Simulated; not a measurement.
Band-structure calculation, with input and output: SiO$_{2}$

System: SiO$_{2}$ (6 atoms in the cell).
Method: DFT, PBEsol, PAW with the program's default frozen-core files, scalar-relativistic, no spin polarisation.

The structure derives from an entry of the Crystallography Open Database. It belongs to a series of runs on one base structure; here: PAW files in place of LAPW. Figures and captions count atoms from 1; the log counts them from 0 in places.

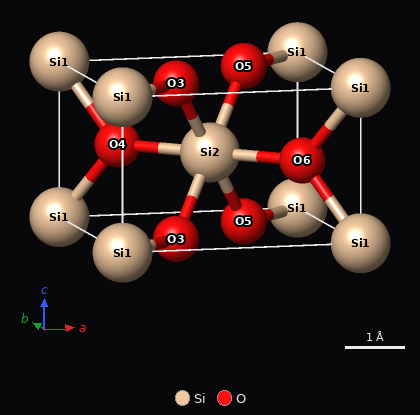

The structure as given in the input (ball-and-stick view of the cell of the calculation, seen slightly off an axis; atoms are numbered from 1 in the order of the input).

Key numbers

```csv
quantity,value
outcome,converged
space group (tolerance 0.01 Å),P4₂/mnm (136)
electrons treated,32
free energy,−3492.8122 eV
Fermi energy,13.270 eV
gap on the k-point mesh,5.57 eV
pressure,3.92 GPa
field gradient V_zz (10²¹ V/m²),"Si 1.98, Si 1.98, O −10.80, O −10.80, O −10.80, O −10.80"
largest force (length of the vector),0.196 eV/Å
hardware,"2 threads of Arm Neoverse N1, 112 GiB of memory available, shared host"
wall time,41 s (CPU time 80 s)
peak memory,0.35 GiB
```

Input file
```yaml
crystal:
  lattice:
    - [4.1801, 0.0, 0.0]
    - [0.0, 4.1801, 0.0]
    - [0.0, 0.0, 2.6678]
  atoms:
    - { symbol: Si, position: [0.0, 0.0, 0.0] }
    - { symbol: Si, position: [0.5, 0.5, 0.5] }
    - { symbol: O, position: [0.3067, 0.3067, 0.0] }
    - { symbol: O, position: [0.1933, 0.8067, 0.5] }
    - { symbol: O, position: [0.6933, 0.6933, 0.0] }
    - { symbol: O, position: [0.8067, 0.1933, 0.5] }
kpoints:
  mp_grid: { grid: [6, 6, 9] }
  band_path:
    path:
      - [0.0, 0.0, 0.0]
      - [0.0, 0.5, 0.0]
      - [0.5, 0.5, 0.0]
      - [0.0, 0.0, 0.0]
      - [0.0, 0.0, 0.5]
      - [0.0, 0.5, 0.5]
      - [0.5, 0.5, 0.5]
      - [0.0, 0.0, 0.5]
      - [0.0, 0.5, 0.0]
    npoints: 14
scf:
  occupations: { method: fermi_dirac, width: 0.03 }
hamiltonian:
  xc: pbesol
  pseudopotentials: { kind: paw }
output:
  forces: true
  stress: true
  eigenvalues: true
  efg: { contact_densities: true }
  populations: true
  bader: true
  dos: { projected: true, de: 0.2, e_range: [-14, 8] }
  write_density: true
  write_potential: true
  elf: true
  volumetric_format: npy
```

Launch command:
```bash
dft run input.yaml --threads 2 --pin off --max-ram 8192MiB --backend cpu --events-out ev --progress --plain --runs-dir out
```

The program's output
```
Engine: dft, aarch64-unknown-linux-gnu
Pseudopotentials: kind: paw
Pseudopotential: Si, paw, valence charge 4, recommended cutoff 420 eV (normal), Si.paw
Pseudopotential: O, paw, valence charge 6, recommended cutoff 420 eV (normal), O.paw
Functional definition: PBEsol
  exchange = pbesol_x
  correlation = pbesol_c
Crystal: 6 atoms, lattice volume = 46.615 Å³
Basis set: ecut = 420 eV, 913 PW (Γ), exchange–correlation on 60×60×36 points (8 copies of the dense FFT grid, shifted against one another)
Bands: 22, of which v1, the nominal top of the filled ones, is band 16 counted from 1 (15 counted from 0)
Symmetry: 16 space group operations
Space group: P42/mnm (ITA 136), of the structure as read, at distance tolerance 3.6e-5 Å
k-points: 50 of 324
Non-local potential: Si, projectors of the file, l = 0: 2, l = 1: 2, l = 2: 2
Non-local potential: O, projectors of the file, l = 0: 2, l = 1: 2, l = 2: 1
PAW form: soft (Blöchl's): semilocal exchange-correlation on the pseudo side does not see the compensation charge
PAW frozen core: Si, regenerated for the run's functional, and the local potential with it (the file was generated under x = pbe(κ = 0.804, μ = 0.2195149727645171), c = pbe(β = 0.06672455060314922))
PAW frozen core: O, regenerated for the run's functional, and the local potential with it (the file was generated under x = pbe(κ = 0.804, μ = 0.2195149727645171), c = pbe(β = 0.06672455060314922))
PAW one-centre angular grid: Si, 110 points (default); XC on 64 Gauss nodes
PAW one-centre angular grid: O, 110 points (default); XC on 64 Gauss nodes
Initial density: superposition of atomic densities (neutral atoms: chi_scale 0, normalization atom), corrected by the library's trained network
Initial wavefunctions: pseudopotential atomic-orbital guess
Functional: x = pbesol(κ = 0.804, μ = 0.12345679012345678), c = pbesol(β = 0.046)
SCF iter   1: F=—  HF=-3492.832934 eV  |F-HF|=—  |Δ(HF+E_count)|=         —  Δρ=1.42e-2  dr2=6.44e-2  ethr=1.77e-3  ⟨swp⟩=6.2  Hψ=6063  notcnv=0  defer=1
preconditioner: auto → none  [insulator: Δε(μ)=5.468 eV  Ē_g=18.615 eV  σ=0.030 eV  W_gap=1.00  n_scr=10 (ndim 8)  ℏωp=30.8 eV  f_vac=0.000  D(μ)=0.00/eV (n_scr^D=0)  ε∞_Penn≈3.7]
SCF iter   2: F=—  HF=-3492.813666 eV  |F-HF|=—  |Δ(HF+E_count)|=   1.93e-2  Δρ=4.19e-3  dr2=4.20e-3  ethr=2.01e-4  ⟨swp⟩=2.3  Hψ=2356  notcnv=0  defer=86
SCF iter   3: F=—  HF=-3492.812298 eV  |F-HF|=—  |Δ(HF+E_count)|=   1.37e-3  Δρ=1.18e-3  dr2=1.99e-4  ethr=1.31e-5  ⟨swp⟩=2.0  Hψ=1815  notcnv=0  defer=86
SCF iter   4: F=—  HF=-3492.812301 eV  |F-HF|=—  |Δ(HF+E_count)|=   2.78e-6  Δρ=8.92e-5  dr2=1.19e-6  ethr=6.22e-7  ⟨swp⟩=2.0  Hψ=1816  notcnv=0  defer=86
SCF iter   5: F=—  HF=-3492.812236 eV  |F-HF|=—  |Δ(HF+E_count)|=   6.53e-5  Δρ=1.48e-5  dr2=5.48e-8  ethr=3.70e-9  ⟨swp⟩=2.0  Hψ=1614  notcnv=0  defer=86
SCF iter   6: F=-3492.812236 eV  HF=-3492.812236 eV  |F-HF|=1.20e-10  |Δ(HF+E_count)|=   5.95e-9  Δρ=1.94e-6  dr2=7.97e-10  ethr=1.71e-10  ⟨swp⟩=10.7  Hψ=7612  notcnv=0
SCF 1 converged in 6 iterations: F = -3492.812236 eV  dr2 = 7.97e-10
  greatest PAW one-centre occupation: 0.859 electrons in one spin orbital (limit 2), on the O atom at site 5 (counted from 0), in its partial waves of l = 0
NSCF: frozen V_eff on 113 k-points
SCF converged after 6 iterations
Free energy (F): -3492.812236 eV
Harris-Foulkes:  -3492.812236 eV  (|F-HF|=1.20e-10)
Internal energy: -3492.812236 eV  (E = F + TS)
E sigma→0 (E₀):  -3492.812236 eV
Fermi energy:    13.269960 eV
--- Per-component energies (eV) ---
  E_band       = 62.793524
  E_kinetic    = 812.821840
  E_local      = -1215.692467  (includes V_loc(G=0)·N_el)
  E_nonlocal   = 238.217111
  E_hartree    = 428.795626
  E_xc         = -407.772082
  E_vxc        = -477.536603  (∫ρ·V_xc dr)
  E_paw        = -1611.249818  (= ΣΔE_a)
  E_vpaw       = -152.618653  (= ΣTr[D̂ρ^β])
  E_aug_tail   = 0.010100  (compensation charges beyond the density's cutoff)
  E_ewald      = -1738.146819
  E_core_change = 0.204273  (= ΣΔE_core)
  E_smearing   = -0.000000  (= −TS)
  E_closure    = -0.000000  (closes the sum)
  Σ components = -3492.812236   (vs F -3492.812236, Δ=0.00e0)
--- Forces (eV/Å), atoms counted from 1 ---
  atom   1  Si     0.00000000    -0.00000000     0.00000000
  atom   2  Si    -0.00000000     0.00000000     0.00000000
  atom   3  O     -0.13887409    -0.13887409     0.00000000
  atom   4  O      0.13887409    -0.13887409     0.00000000
  atom   5  O      0.13887409     0.13887409     0.00000000
  atom   6  O     -0.13887409     0.13887409     0.00000000
  max |Σ_I F_I| component: 5.55e-17 eV/Å
--- Stress (GPa, compression-positive) ---
        3.725754       0.000000       0.000000
        0.000000       3.725754       0.000000
        0.000000       0.000000       4.310133
  P = ⅓ Tr σ = 3.9205 GPa (39.205 kbar)
--- PAW observables at the nuclei: V_zz in 10²¹ V/m², potentials from the cell's mean, atoms counted from 1 ---
  atom   1  Si V_zz =    +1.982913   η = 0.5607   by run symmetry: allowed
            electrostatic potential = -1360.997431 V   contact ρ = 12750.377713 e/Å³
  atom   2  Si V_zz =    +1.982913   η = 0.5607   by run symmetry: allowed
            electrostatic potential = -1360.997431 V   contact ρ = 12750.377713 e/Å³
  atom   3  O  V_zz =   -10.800023   η = 0.1399   by run symmetry: allowed
            electrostatic potential = -625.821216 V   contact ρ = 2140.404803 e/Å³
  atom   4  O  V_zz =   -10.800023   η = 0.1399   by run symmetry: allowed
            electrostatic potential = -625.821216 V   contact ρ = 2140.404803 e/Å³
  atom   5  O  V_zz =   -10.800023   η = 0.1399   by run symmetry: allowed
            electrostatic potential = -625.821216 V   contact ρ = 2140.404803 e/Å³
  atom   6  O  V_zz =   -10.800023   η = 0.1399   by run symmetry: allowed
            electrostatic potential = -625.821216 V   contact ρ = 2140.404803 e/Å³
--- Band table (eV; the first three rows and the last of 50) ---
  k-point 0: bands = ["-12.0647", "-8.3707", "-8.3707", "-8.1764", "-0.3951", "4.0231", "4.0231", "4.1539", "5.0465", "5.3280", "7.3292", "7.3292", "7.9292", "9.6054", "9.6054", "10.4826", "16.0568", "17.0062", "18.8629", "18.8629", "21.4220", "22.1136"]
  k-point 1: bands = ["-11.8987", "-8.2854", "-8.2854", "-8.1548", "-0.3352", "4.1622", "4.1622", "4.3357", "4.5795", "5.0946", "6.7656", "6.7656", "7.3457", "9.4842", "9.4842", "10.3325", "16.6605", "17.9018", "19.5838", "19.5838", "20.7747", "22.8251"]
  k-point 2: bands = ["-11.4175", "-8.1601", "-8.0576", "-8.0576", "-0.2019", "3.7685", "4.2384", "4.5577", "4.5577", "4.8686", "5.5406", "5.5406", "6.2918", "9.0988", "9.0988", "9.8569", "17.7499", "19.8054", "20.4050", "21.2073", "21.2073", "23.8040"]
  k-point 49: bands = ["-9.0453", "-9.0453", "-7.8148", "-7.8148", "-0.2454", "-0.2454", "2.3240", "2.3240", "5.8927", "5.8927", "5.9677", "5.9677", "8.7025", "8.7025", "8.8985", "8.8985", "17.7111", "17.7111", "21.3221", "21.3221", "22.1217", "22.1217"]
--- Löwdin populations: 6 sites ---
  site symbol       q [e]
     0     Si      2.3875
     1     Si      2.3875
     2      O      6.7061
     3      O      6.7061
     4      O      6.7061
     5      O      6.7061
  spilling = 0.012516 (of n_electrons = 32.000000)
--- Bader charges: 6 sites ---
  site symbol  charge [e]  shift [e]
     0     Si      3.2751     0.0111
     1     Si      3.2751     0.0111
     2      O     -1.6376     0.0055
     3      O     -1.6376     0.0055
     4      O     -1.6376     0.0055
     5      O     -1.6376     0.0055
  estimated error of the sums over rays = 4.8e-4 e
```

File bader_charges.tsv
```
# site	symbol	x_ang	y_ang	z_ang	partial_charge_e	electrons	volume_ang3	relative_density_drop	shared_charge_e	partial_wave_shift_e
# quadrature_error_electrons = 4.8e-4
0	Si	0.0000	0.0000	0.0000	3.27514	10.72486	2.58	-	3.27514	0.01108
1	Si	2.0901	2.0901	1.3339	3.27514	10.72486	2.58	-	3.27514	0.01108
2	O	1.2820	1.2820	0.0000	-1.63757	9.63757	10.36	-	-1.63757	0.00554
3	O	0.8080	3.3721	1.3339	-1.63757	9.63757	10.36	-	-1.63757	0.00554
4	O	2.8981	2.8981	0.0000	-1.63757	9.63757	10.36	-	-1.63757	0.00554
5	O	3.3721	0.8080	1.3339	-1.63757	9.63757	10.36	-	-1.63757	0.00554
```

File dos.tsv
```
# E-E_F[eV]	g_bin_mean(E)[states/eV]	N(E)
# format = dft-dos/2
# fermi_ev = 13.269960
# fermi_mp_grid = 6 6 9
# fermi_mp_shift = 0 0 0
# g_bin_mean(E): the states in a bin one row spacing wide, centred on E, divided by that spacing. States that the method places at a single energy (under output.dos.method: tetrahedron, those of a tetrahedron whose four corners have one energy) are counted whole in the row whose bin holds that energy (on the edge of two bins, in the lower row). The sum of g_bin_mean over a run of rows, times the row spacing, is the number of states from half a spacing under the first of them to half a spacing over the last (a plain sum, not the trapezoid rule).
-14.000000	0.000000e0	8.000000e0
-13.800000	0.000000e0	8.000000e0
-13.600000	6.393324e-2	8.000938e0
-13.400000	5.591791e-1	8.051767e0
-13.200000	9.226730e-1	8.208272e0
-13.000000	1.416701e0	8.431424e0
-12.800000	1.949146e0	8.785306e0
-12.600000	1.696330e0	9.154579e0
-12.400000	1.558791e0	9.480511e0
-12.200000	1.497311e0	9.781591e0
-12.000000	1.619138e0	1.009422e1
-11.800000	1.598033e0	1.042730e1
-11.600000	1.338486e0	1.071284e1
-11.400000	1.196367e0	1.096745e1
-11.200000	1.110473e0	1.119314e1
-11.000000	1.129079e0	1.141334e1
-10.800000	1.971772e0	1.168796e1
-10.600000	2.459432e0	1.220991e1
-10.400000	1.899475e0	1.261011e1
-10.200000	1.840898e0	1.298185e1
-10.000000	1.689996e0	1.333525e1
-9.800000	1.765107e0	1.367449e1
-9.600000	2.140865e0	1.406371e1
-9.400000	2.331972e0	1.449959e1
-9.200000	2.893818e0	1.505539e1
-9.000000	2.666302e0	1.559310e1
-8.800000	2.799734e0	1.614105e1
-8.600000	2.728831e0	1.670753e1
-8.400000	2.578843e0	1.722561e1
-8.200000	2.677441e0	1.774732e1
-8.000000	2.474281e0	1.827809e1
-7.800000	2.178602e0	1.873964e1
-7.600000	2.081426e0	1.915501e1
-7.400000	2.519675e0	1.960121e1
-7.200000	3.204168e0	2.019120e1
-7.000000	2.855047e0	2.080843e1
-6.800000	2.623150e0	2.134067e1
-6.600000	4.075786e0	2.197192e1
-6.400000	5.208540e0	2.293616e1
-6.200000	3.948185e0	2.392039e1
-6.000000	2.765450e0	2.457242e1
-5.800000	2.194374e0	2.501797e1
-5.600000	2.377786e0	2.549894e1
-5.400000	2.507010e0	2.592879e1
-5.200000	3.431250e0	2.651389e1
-5.000000	3.833575e0	2.727625e1
-4.800000	2.907447e0	2.798185e1
-4.600000	3.320180e0	2.853746e1
-4.400000	4.833455e0	2.937880e1
-4.200000	3.596537e0	3.026856e1
-4.000000	3.012646e0	3.093120e1
-3.800000	1.760323e0	3.141391e1
-3.600000	9.658861e-1	3.166958e1
-3.400000	6.201068e-1	3.182328e1
-3.200000	3.948147e-1	3.192163e1
-3.000000	2.000756e-1	3.198634e1
-2.800000	1.009535e-2	3.200000e1
-2.600000	0.000000e0	3.200000e1
-2.400000	0.000000e0	3.200000e1
-2.200000	0.000000e0	3.200000e1
-2.000000	0.000000e0	3.200000e1
-1.800000	0.000000e0	3.200000e1
-1.600000	0.000000e0	3.200000e1
-1.400000	0.000000e0	3.200000e1
-1.200000	0.000000e0	3.200000e1
-1.000000	0.000000e0	3.200000e1
-0.800000	0.000000e0	3.200000e1
-0.600000	0.000000e0	3.200000e1
-0.400000	0.000000e0	3.200000e1
-0.200000	0.000000e0	3.200000e1
0.000000	0.000000e0	3.200000e1
0.200000	0.000000e0	3.200000e1
0.400000	0.000000e0	3.200000e1
0.600000	0.000000e0	3.200000e1
0.800000	0.000000e0	3.200000e1
1.000000	0.000000e0	3.200000e1
1.200000	0.000000e0	3.200000e1
1.400000	0.000000e0	3.200000e1
1.600000	0.000000e0	3.200000e1
1.800000	0.000000e0	3.200000e1
2.000000	0.000000e0	3.200000e1
2.200000	0.000000e0	3.200000e1
2.400000	0.000000e0	3.200000e1
2.600000	0.000000e0	3.200000e1
2.800000	6.216328e-4	3.200000e1
3.000000	1.255755e-2	3.200083e1
3.200000	4.557797e-2	3.200605e1
3.400000	1.021841e-1	3.202047e1
3.600000	1.532760e-1	3.204638e1
3.800000	2.021004e-1	3.208153e1
4.000000	2.953492e-1	3.212977e1
4.200000	4.484685e-1	3.220291e1
4.400000	6.459099e-1	3.231027e1
4.600000	1.172742e0	3.247980e1
4.800000	1.818885e0	3.278355e1
5.000000	2.200302e0	3.319029e1
5.200000	2.701272e0	3.367677e1
5.400000	2.446372e0	3.422342e1
5.600000	1.987597e0	3.465077e1
5.800000	1.839158e0	3.504030e1
6.000000	1.485064e0	3.536314e1
6.200000	1.521633e0	3.566277e1
6.400000	1.546597e0	3.596930e1
6.600000	1.646920e0	3.628626e1
6.800000	1.482980e0	3.661023e1
7.000000	1.294432e0	3.688237e1
7.200000	1.317537e0	3.713817e1
7.400000	1.899958e0	3.743857e1
7.600000	2.459677e0	3.789352e1
7.800000	2.045130e0	3.835543e1
8.000000	2.164237e0	3.875453e1
```

File populations.tsv
```
# site	symbol	l	j	q
# orbitals = lowdin
# n_electrons = 32.000000
# spilling = 0.012516
0	Si	0_3S	-	0.732230
0	Si	1_3P	-	1.655315
1	Si	0_3S	-	0.732230
1	Si	1_3P	-	1.655315
2	O	0_2S	-	1.605477
2	O	1_2P	-	5.100624
3	O	0_2S	-	1.605477
3	O	1_2P	-	5.100624
4	O	0_2S	-	1.605477
4	O	1_2P	-	5.100624
5	O	0_2S	-	1.605477
5	O	1_2P	-	5.100624
```

File rho_z.tsv
```
# z_ang	rho[e/angstrom^3]
# format = dft-planar-average/11
# lattice	4.180100000	0.000000000	0.000000000
# lattice	0.000000000	4.180100000	0.000000000
# lattice	0.000000000	0.000000000	2.667800000
# sites	6
# site	14	0.000000000	0.000000000	0.000000000
# site	14	2.090050000	2.090050000	1.333900000
# site	8	1.282036670	1.282036670	0.000000000
# site	8	0.808013330	3.372086670	1.333900000
# site	8	2.898063330	2.898063330	0.000000000
# site	8	3.372086670	0.808013330	1.333900000
0.000000	9.090328e-1
0.148211	8.542033e-1
0.296422	7.191635e-1
0.444633	5.739375e-1
0.592844	4.873072e-1
0.741056	4.873072e-1
0.889267	5.739375e-1
1.037478	7.191635e-1
1.185689	8.542033e-1
1.333900	9.090328e-1
1.482111	8.542033e-1
1.630322	7.191635e-1
1.778533	5.739375e-1
1.926744	4.873072e-1
2.074956	4.873072e-1
2.223167	5.739375e-1
2.371378	7.191635e-1
2.519589	8.542033e-1
```

File v_z.tsv
```
# z_ang	v_es[eV]	v_tot[eV]
# format = dft-planar-average/11
# xc	pbesol
# density_cutoff_ev	1680
# datasets	Si=:simpson_from_first_knot:soft:shift=-540422	O=:simpson_from_first_knot:soft:shift=-234619
# lattice	4.180100000	0.000000000	0.000000000
# lattice	0.000000000	4.180100000	0.000000000
# lattice	0.000000000	0.000000000	2.667800000
# sites	6
# site	14	0.000000000	0.000000000	0.000000000
# site	14	2.090050000	2.090050000	1.333900000
# site	8	1.282036670	1.282036670	0.000000000
# site	8	0.808013330	3.372086670	1.333900000
# site	8	2.898063330	2.898063330	0.000000000
# site	8	3.372086670	0.808013330	1.333900000
0.000000	-3.346706e-1	-1.323008e1
0.148211	3.159452e-1	-1.244170e1
0.296422	2.116804e0	-1.037171e1
0.444633	4.436223e0	-7.713161e0
0.592844	6.627999e0	-5.264013e0
0.741056	6.627999e0	-5.264013e0
0.889267	4.436223e0	-7.713161e0
1.037478	2.116804e0	-1.037171e1
1.185689	3.159452e-1	-1.244170e1
1.333900	-3.346706e-1	-1.323008e1
1.482111	3.159452e-1	-1.244170e1
1.630322	2.116804e0	-1.037171e1
1.778533	4.436223e0	-7.713161e0
1.926744	6.627999e0	-5.264013e0
2.074956	6.627999e0	-5.264013e0
2.223167	4.436223e0	-7.713161e0
2.371378	2.116804e0	-1.037171e1
2.519589	3.159452e-1	-1.244170e1
```

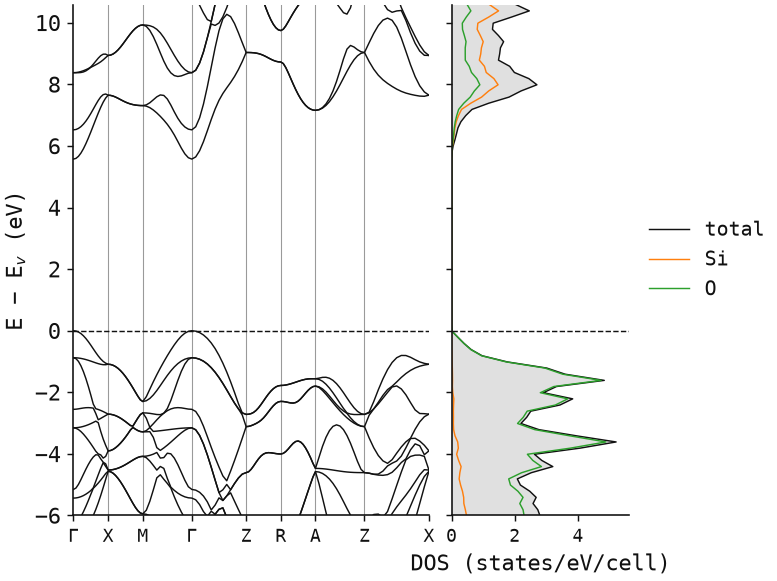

Band structure along Γ–X–M–Γ–Z–R–A–Z–X and density of states (projected on Löwdin-orthogonalised atomic shells), with energies from the valence-band top. There is a gap of 5.57 eV on this path, direct, at Γ.

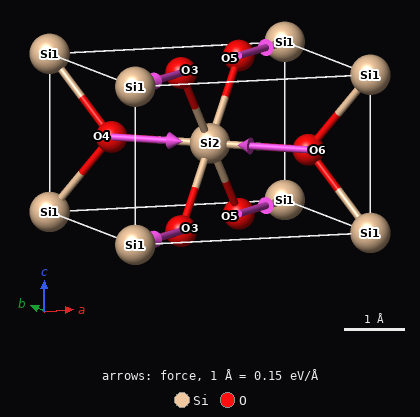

Forces on the atoms as pink arrows (ball-and-stick view of the cell of the calculation, seen slightly off an axis; atoms are numbered from 1 in the order of the input). The largest act on all 4 O atoms (0.20 eV/Å). The geometry is not a stationary point of this energy.

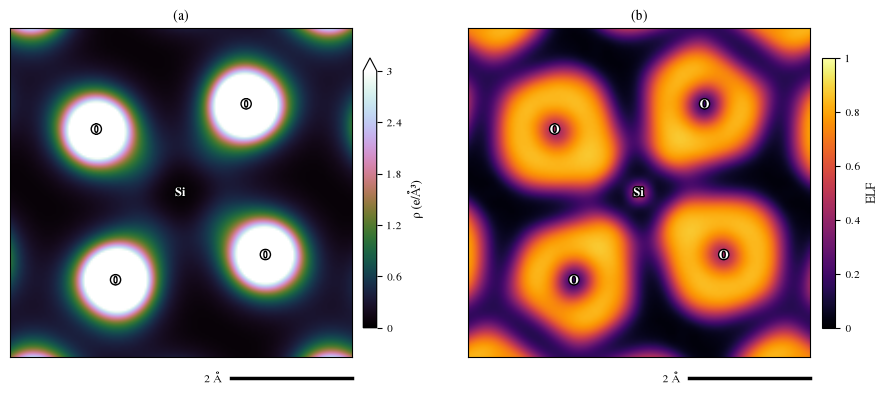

(a) valence electron density; (b) ELF on the (111) plane of the conventional cell. The section cuts through Si and O sites. Si–O (1.81 Å): the density is about 0.83 e/Å³ at the midpoint; the ELF peaks at about 0.85 between the atoms, which marks a polar covalent bond. Away from the nuclei the density in this plane falls to 0.06 e/Å³ at its lowest. The plotted fields are those of the smooth pseudo-waves, so they aren't physical inside the PAW spheres.

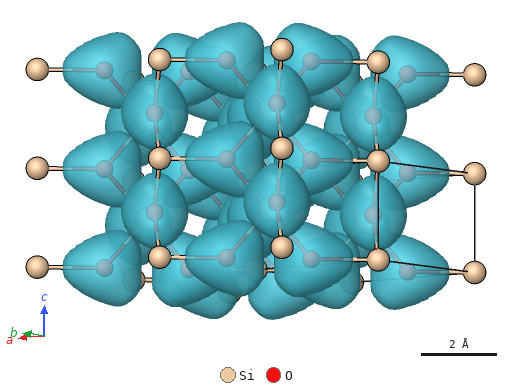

Isosurface of the valence pseudo-density at 0.5 e/Å³ (cyan), seen at an oblique angle. Sticks mark near contacts. The outline is the cell set on symmetry axes. At this value the density breaks into separate islands; it holds about 75 % of the electrons treated as valence. On the grid the lowest density along these lines, outside the cores, is 0.7 e/Å³ (Si–O, 1.76 Å) and 0.58 e/Å³ (Si–O, 1.81 Å).
